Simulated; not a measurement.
# Single-point calculation of NbN (charge +0.25)

NbN (P-6m2, 2 atoms in the cell, total charge +0.25), computed with DFT PBE, scalar-relativistic, plane waves, PAW, no spin polarisation.

The structure derives from an entry of the Crystallography Open Database. Figures and captions count atoms from 1; the log counts them from 0 in places.

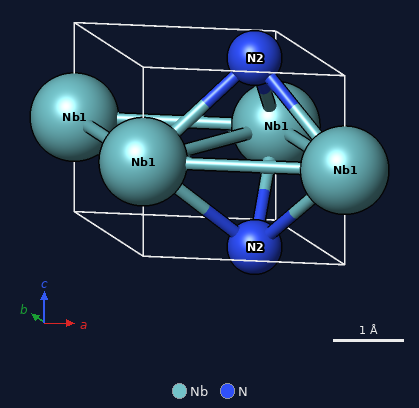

*The structure (ball-and-stick view of the cell of the calculation, seen slightly off an axis; atoms are numbered from 1 in the order of the input).*

Near neighbours in the crystal (not all of them lie inside the picture): Nb has 6 N at 2.20 Å and 8 Nb at 2.79 to 2.94 Å; N has 6 Nb at 2.20 Å.

## Results in brief

| quantity | value |
| --- | --- |
| outcome | converged |
| space group (tolerance 0.01 Å) | P-6m2 (187) |
| electrons treated | 17.750 |
| free energy | −4943.4055 eV |
| Fermi energy | 19.399 eV |
| gap on the k-point mesh | none (metallic) |
| pressure | 26.16 GPa |
| largest force (length of the vector) | under 0.001 eV/Å |
| hardware | 1 thread of AMD EPYC (Zen 3), 176 GiB of memory available, shared host |
| wall time | 19 s |
| peak memory | 0.37 GiB |

## The input
```yaml
crystal:
  lattice:
    - [2.94, 0.0, 0.0]
    - [-1.47, 2.5461146871, 0.0]
    - [0.0, 0.0, 2.79]
  atoms:
    - { symbol: Nb, position: [0.0, 0.0, 0.5] }
    - { symbol: "N", position: [0.6666666667, 0.3333333333, 0.0] }
total_charge: 0.25
basis:
  ecutwfc: 420
  fft_grid_basis: typed
kpoints:
  mp_grid: { grid: [12, 12, 10] }
hamiltonian:
  xc: pbe
scf:
  occupations: { method: gaussian, width: 0.05 }
output:
  forces: true
  stress: true
  eigenvalues: true
  bader: true
  write_density: true
  volumetric_format: npy
```

Launch command:
```bash
dft run input.yaml --threads 1 --pin off --max-ram 2560MiB --backend cpu --events-out ev --progress --plain --runs-dir out
```

## Log
```
Engine: dft, x86_64-unknown-linux-gnu
Pseudopotentials: kind: paw
Pseudopotential: Nb, paw, valence charge 13, recommended cutoff 420 eV (normal), Nb.paw
Pseudopotential: N, paw, valence charge 5, recommended cutoff 420 eV (normal), N.paw
Functional definition: PBE
  parameter kappa = 0.804
  parameter beta = 0.06672455060314922
  exchange = pbe_x(kappa = kappa, mu = beta*pi^2/3)
  correlation = pbe_c(beta = beta)
Crystal: 2 atoms, lattice volume = 20.885 Å³
Basis set: ecut = 420 eV, 405 PW (Γ), exchange–correlation on 40×40×40 points (8 copies of the dense FFT grid, shifted against one another)
Bands: 13, of which v1, the nominal top of the filled ones, is band 9 counted from 1 (8 counted from 0)
Symmetry: 12 space group operations
Space group: P-6m2 (ITA 187), of the structure as read, at distance tolerance 2.8e-5 Å
k-points: 114 of 1440 (time reversal used)
Non-local potential: Nb, projectors of the file, l = 0: 3, l = 1: 2, l = 2: 2, l = 3: 1
Non-local potential: N, projectors of the file, l = 0: 2, l = 1: 2, l = 2: 1
PAW form: soft (Blöchl's): semilocal exchange-correlation on the pseudo side does not see the compensation charge
PAW one-centre angular grid: Nb, 590 points (default); XC on 64 Gauss nodes
PAW one-centre angular grid: N, 110 points (default); XC on 64 Gauss nodes
Initial density: superposition of atomic densities (neutral atoms scaled as one to the charged cell's electrons: chi_scale 0, normalization atom), corrected by the library's trained network
Initial wavefunctions: pseudopotential atomic-orbital guess
Functional: x = pbe(κ = 0.804, μ = 0.2195149727645171), c = pbe(β = 0.06672455060314922)
SCF iter   1: F=—  HF=-4943.457209 eV  |F-HF|=—  |Δ(HF+E_count)|=         —  Δρ=2.57e-2  dr2=1.29e-1  ethr=1.77e-3  ⟨swp⟩=5.2  Hψ=7539  notcnv=0
preconditioner: auto → none  [insulator: Δε(μ)=0.061 eV  Ē_g=10.205 eV  σ=0.050 eV  W_gap=0.60  n_scr=8 (ndim 8)  ℏωp=25.4 eV  f_vac=0.000  D(μ)=0.79/eV (n_scr^D=8)  ε∞_Penn≈7.2]
SCF iter   2: F=—  HF=-4943.405249 eV  |F-HF|=—  |Δ(HF+E_count)|=   5.20e-2  Δρ=5.78e-3  dr2=4.49e-3  ethr=7.25e-4  ⟨swp⟩=3.0  Hψ=3855  notcnv=0  defer=11
SCF iter   3: F=—  HF=-4943.405192 eV  |F-HF|=—  |Δ(HF+E_count)|=   5.65e-5  Δρ=1.63e-3  dr2=1.56e-4  ethr=2.53e-5  ⟨swp⟩=2.0  Hψ=2942  notcnv=0  defer=11
SCF iter   4: F=—  HF=-4943.405466 eV  |F-HF|=—  |Δ(HF+E_count)|=   2.74e-4  Δρ=9.17e-5  dr2=8.37e-7  ethr=8.81e-7  ⟨swp⟩=2.3  Hψ=2459  notcnv=0  defer=11
SCF iter   5: F=—  HF=-4943.405481 eV  |F-HF|=—  |Δ(HF+E_count)|=   1.42e-5  Δρ=1.78e-5  dr2=2.74e-8  ethr=4.71e-9  ⟨swp⟩=2.7  Hψ=2477  notcnv=0  defer=11
SCF iter   6: F=-4943.405481 eV  HF=-4943.405481 eV  |F-HF|=1.58e-10  |Δ(HF+E_count)|=   1.08e-8  Δρ=3.11e-6  dr2=7.45e-10  ethr=1.55e-10  ⟨swp⟩=2.3  Hψ=5168  notcnv=0
the search or the solves at the SCF's close seem to have found levels that the self-consistency loop had missed (the run counts 1). By its estimate they hold under 1e-12 electrons; where the run keeps them, the occupations were computed again with them
SCF 1 converged in 6 iterations: F = -4943.405481 eV  dr2 = 7.45e-10
  greatest PAW one-centre occupation: 0.998 electrons in one spin orbital (limit 2), on the Nb atom at site 0 (counted from 0), in its partial waves of l = 0
```

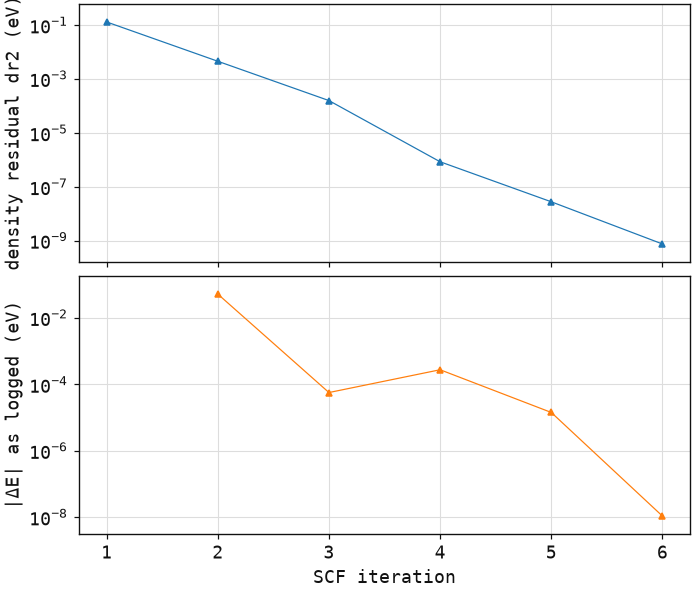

*Convergence of the self-consistent field: density residual dr2 and size of the energy change against the SCF iteration.*

The residual falls at every step.

```
SCF converged after 6 iterations
Free energy (F): -4943.405481 eV
Harris-Foulkes:  -4943.405481 eV  (|F-HF|=1.58e-10)
Internal energy: -4943.404395 eV  (E = F + TS)
E sigma→0 (E₀):  -4943.404938 eV
Entropy (-TS):   -0.001085 eV (-0.543 meV/atom)
Fermi energy:    19.399337 eV
--- Per-component energies (eV) ---
  E_band       = -11.574074
  E_kinetic    = 523.964801
  E_local      = -725.998884  (includes V_loc(G=0)·N_el)
  E_nonlocal   = 161.765386
  E_hartree    = 221.157667
  E_xc         = -235.092788
  E_vxc        = -288.794515  (∫ρ·V_xc dr)
  E_paw        = -3199.241940  (= ΣΔE_a)
  E_vpaw       = -124.826321  (= ΣTr[D̂ρ^β])
  E_aug_tail   = 0.000103  (compensation charges beyond the density's cutoff)
  E_ewald      = -1689.958741
  E_smearing   = -0.001085  (= −TS)
  E_closure    = 0.000000  (closes the sum)
  E_deformation_potential = 6.934835  (in the stress; not in F)
  Σ components = -4943.405481   (vs F -4943.405481, Δ=0.00e0)
--- Forces (eV/Å), atoms counted from 1 ---
  atom   1  Nb     0.00000000     0.00000000     0.00000000
  atom   2  N      0.00000000     0.00000000     0.00000000
  max |Σ_I F_I| component: 1.48e-16 eV/Å
--- Stress (GPa, compression-positive) ---
       22.520384       0.000000       0.000000
        0.000000      22.520384       0.000000
        0.000000       0.000000      33.433659
  P = ⅓ Tr σ = 26.1581 GPa (261.581 kbar)
--- Band table (eV; the first three rows and the last of 114) ---
  k-point 0: bands = ["-35.6729", "-11.2035", "-11.2035", "-11.2030", "3.1466", "15.3768", "15.3768", "15.9750", "17.7660", "23.3340", "23.3340", "23.4751", "23.5934"]
  k-point 1: bands = ["-35.6583", "-11.3498", "-11.1912", "-11.1912", "3.3554", "15.4630", "15.4630", "15.6070", "18.0826", "22.1666", "22.1666", "23.7592", "24.3756"]
  k-point 2: bands = ["-35.6199", "-11.7189", "-11.1587", "-11.1587", "3.9140", "14.5983", "15.6922", "15.6922", "19.1207", "20.9353", "20.9353", "24.4974", "24.4988"]
  k-point 113: bands = ["-35.3381", "-12.1907", "-11.8831", "-11.7846", "4.5612", "11.9466", "13.8154", "16.8810", "19.6899", "23.8294", "24.4807", "26.1015", "27.3431"]
--- Bader charges: 2 sites ---
  site symbol  charge [e]  shift [e]
     0     Nb      1.7302     0.0008
     1      N     -1.4802     0.0008
  estimated error of the sums over rays = 6.5e-4 e
```
